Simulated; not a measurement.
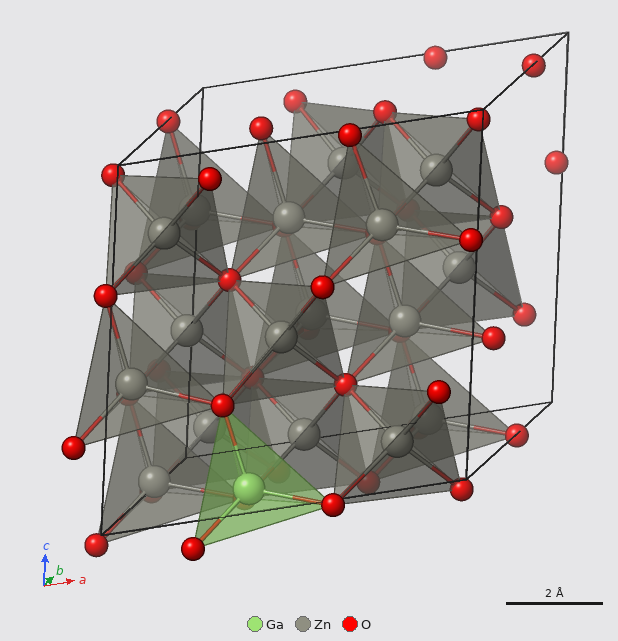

Polyhedral drawing of the structure, looking slightly off an axis. Atoms at the boundary of the simulation cell (the box) are drawn once for each face, edge or corner they touch. Some neighbours outside the box are added.

The bonds drawn are Ga–O up to 2.44 Å, O–Zn up to 2.44 Å (cut-off distances).

The composition is Zn17GaO18.

**To which atoms is each Ga bonded?**

Four O in a tetrahedral arrangement at about 1.9 Å.

**Which atoms are bonded to Zn?**

Each Zn has four O in a tetrahedral arrangement at about 2.0 to 2.1 Å.

**How do the bonded atoms link up through the crystal?**

The bonds build a three-dimensional framework.

**Name the polyhedra and say how they connect.**

The polyhedra are GaO4 tetrahedra and ZnO4 tetrahedra; they share corners.

Provenance: a structure listed in the Materials Project, repeated into a supercell with a point defect put in. The atoms were relaxed in a fixed cell with DFT PBE, scalar-relativistic, plane waves, PAW.

Time and hardware: the PBE relaxation behind this (36 atoms in its input) took 22 s (wall time) on 8 threads of Arm Neoverse V1, with a peak memory of 1.3 GiB. The host was shared, so the time is rough. The program was a development build.
